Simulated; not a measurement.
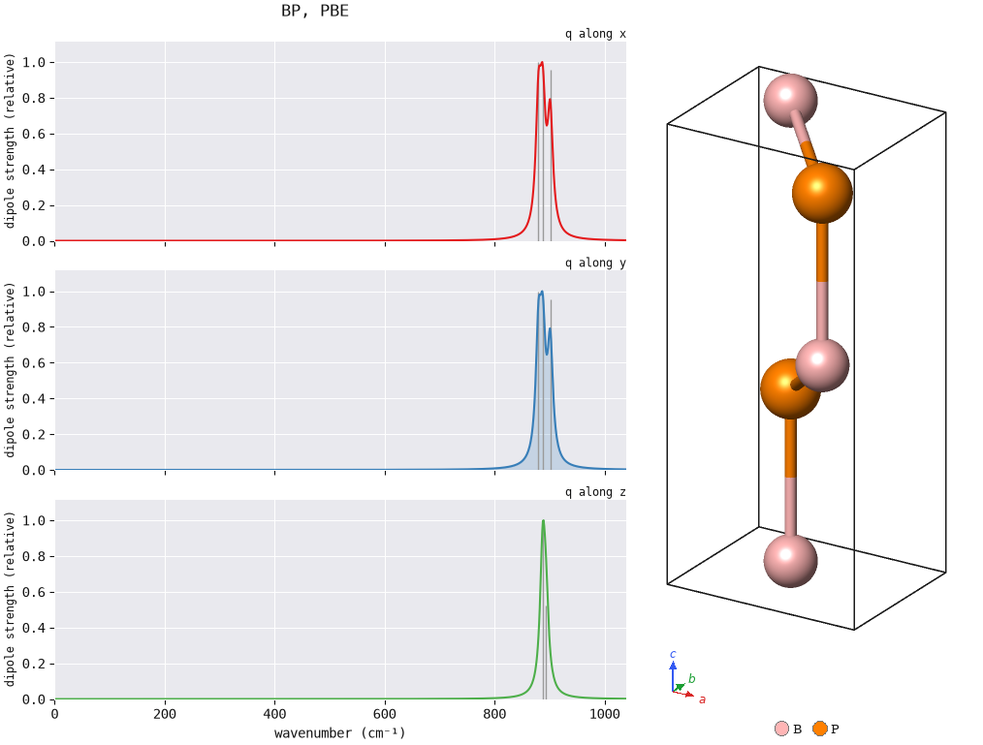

The picture above shows the polar optical modes, transverse and longitudinal, for each direction of approach to the zone centre for BP, space group P6_3mc (No. 186). Lines are broadened by Lorentzians of 12 cm⁻¹ full width; each panel is scaled to its strongest line. The conventional cell is drawn beside the plot.

Starting cell:
```
B P
1.0
     3.08290    0.00000    0.00000
    -1.54145    2.66987    0.00000
     0.00000    0.00000    5.11987
B P
2 2
Direct
  0.66667 0.33333 0.50076
  0.33333 0.66667 0.00076
  0.66667 0.33333 0.87424
  0.33333 0.66667 0.37424
```

Method: optical phonons of an insulator on the approach to the zone centre along x, y and z with the field of polar modes, imaginary frequencies are negative; plane waves with PAW datasets. Level: PBE, no spin polarisation.

```tsv
setting	value
wave cutoff	420 eV
k mesh	12×12×8
occupations	fixed
pressure	22 GPa
```

Where do the polar lines stronger than 2 % of the strongest lie for each direction?

Along x the polar lines lie at 879.9, 887.7, 901.3 cm⁻¹; along y the polar lines lie at 879.9, 887.7, 901.3 cm⁻¹; along z the polar lines lie at 887.7, 893.5 cm⁻¹.

Caveats: a crossing between the sampled k points may be missed; gap may have closed between mesh points.

The computed values:

```csv
at,frequency (cm⁻¹),degeneracy,dipole strength ((D/Å)²/amu)
x,205.2,2,0
x,562.1,1,0
x,850.8,1,0
x,856.9,2,0
x,879.9,1,4.52
x,887.7,1,4.31
x,901.3,1,4.31
y,205.2,2,0
y,562.1,1,0
y,850.8,1,0
y,856.9,2,0
y,879.9,1,4.52
y,887.7,1,4.31
y,901.3,1,4.31
z,205.2,2,0
z,562.1,1,0
z,850.8,1,0
z,856.9,2,0
z,887.7,2,8.62
z,893.5,1,4.52
```

Run time: the PBE phonon run behind this took 71 s of wall time on one thread of AMD EPYC 9R45 (Zen 5), with a peak memory of 1 GiB. The command was `dft run input.yaml --threads 1 --pin off --max-ram 3072MiB --backend cpu --events-out ev --progress --plain --runs-dir out`. The host was shared, and the program was a development build.
